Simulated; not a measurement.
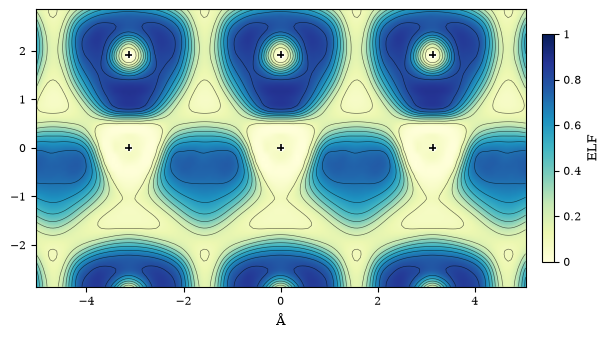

The electron localisation function on a plane through atoms (crosses mark nuclei in the plane).

Method: DFT PBE, scalar-relativistic, plane waves, PAW.

Candidates:
A. Si2W, a = 3.23 Å, b = 3.23 Å, c = 7.87 Å, α = 90.00°, β = 90.00°, γ = 90.00°. Space group I4/mmm; a cell that goes back to a database of computed crystals (as listed there, or changed since), not necessarily the ambient phase.
B. Si, a = 5.47 Å, b = 5.47 Å, c = 5.47 Å, α = 90.00°, β = 90.00°, γ = 90.00°. Space group Fd-3m; a cell that goes back to a database of computed crystals (as listed there, or changed since), not necessarily the ambient phase.
C. AlN, a = 3.13 Å, b = 3.13 Å, c = 5.02 Å, α = 90.00°, β = 90.00°, γ = 120.00°. Space group P6₃mc.

Which candidate gave the map?

Answer. Candidate C: AlN on the (010) plane of the conventional cell, which holds Al and N. Al–N (1.91 Å): the ELF peaks at about 0.90 in the valence shell of N, 0.7 Å from its nucleus, and is about 0.85 at the midpoint.

Cost: 3 timed runs behind this (PBE cell relaxation; inputs of 2 to 4 atoms) took 2.1 to 22 s of wall time each, on 1 to 4 threads of Arm Neoverse N1 or Arm Neoverse V2. The hosts were shared, and the program was a development build.
